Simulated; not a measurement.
Consider BaZrO3.

Space group I4/mcm; the calculation finds a residual pressure of about −3 GPa at this fixed cell. The cell comes from a database of computed structures, not from a measurement.

Input file:

```
crystal:
  lattice:
    - [-2.976965205, 2.976965205, 4.21394229]
    - [2.976965205, -2.976965205, 4.21394229]
    - [2.976965205, 2.976965205, -4.21394229]
  atoms:
    - { symbol: Ba, position: [0.75, 0.25, 0.5] }
    - { symbol: Ba, position: [0.25, 0.75, 0.5] }
    - { symbol: Zr, position: [0.0, 0.0, 0.0] }
    - { symbol: Zr, position: [0.5, 0.5, 0.0] }
    - { symbol: O, position: [0.75, 0.75, 0.0] }
    - { symbol: O, position: [0.25, 0.25, 0.0] }
    - { symbol: O, position: [0.23936707, 0.73936707, 0.97873414] }
    - { symbol: O, position: [0.76063293, 0.26063293, 0.02126586] }
    - { symbol: O, position: [0.73936707, 0.76063293, 0.5] }
    - { symbol: O, position: [0.26063293, 0.23936707, 0.5] }
basis:
  ecutwfc: 420
  fft_grid_basis: typed
kpoints:
  mp_grid: { grid: [6, 6, 6] }
hamiltonian:
  xc: pbesol
  pseudopotentials: { kind: paw }
scf:
  occupations: { method: gaussian, width: 0.05 }
output:
  forces: true
  stress: true
  eigenvalues: true
  bader: true
  write_density: true
  volumetric_format: npy
  elf: true
```

Run with:

```sh
dft run input.yaml --threads 2 --pin off --max-ram 4096MiB --backend cpu --events-out ev --progress --plain --runs-dir out
```

The picture shows the conventional cell (a = 5.95 Å, b = 5.95 Å, c = 8.43 Å, α = 90.00°, β = 90.00°, γ = 90.00°).

Theory: DFT PBEsol, scalar-relativistic, plane waves, PAW.

Q: How does the converged density differ from a superposition of free atoms?

A: O–Zr (2.11 Å): Δρ is +0.06 e/Å³ at the midpoint (close to a masked core, so read it with care). Ba–O (2.92 Å): Δρ is about zero at the midpoint, so little or no bond charge builds up halfway. Over the whole cell, outside the masked cores, the largest gain lies at the edge of the masked core of O, and the largest loss lies at the edge of the masked core of Zr. In all about 0.27 e an atom is rearranged against the free atoms. Bader charges: Ba +1.52, Zr +2.52 and O −1.35 e.

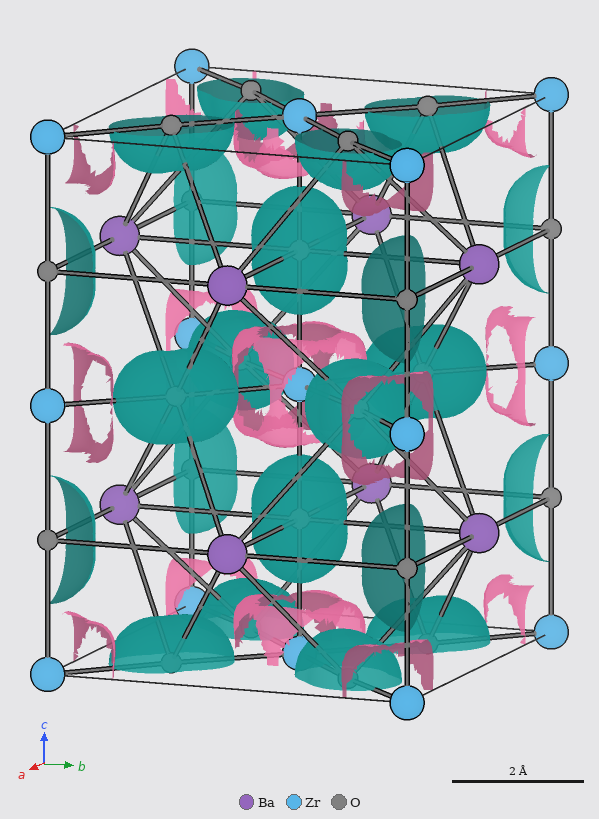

Computed deformation density: teal surfaces at +0.08 and pink ones at −0.08 e/Å³, in the conventional cell seen slightly off an axis (the regions close to the nuclei are left out).

Cores are masked to 1.0 Å (Ba), 1.0 Å (Zr) and 0.6 Å (O).

In a PAW calculation such maps are meaningful between the atoms, not at the nuclei.

The run behind this (10 atoms in its input) needed 71 s of wall time on 2 threads of Arm Neoverse N1, with a peak memory of 0.54 GiB. The host was shared with other jobs. The program was a development build.
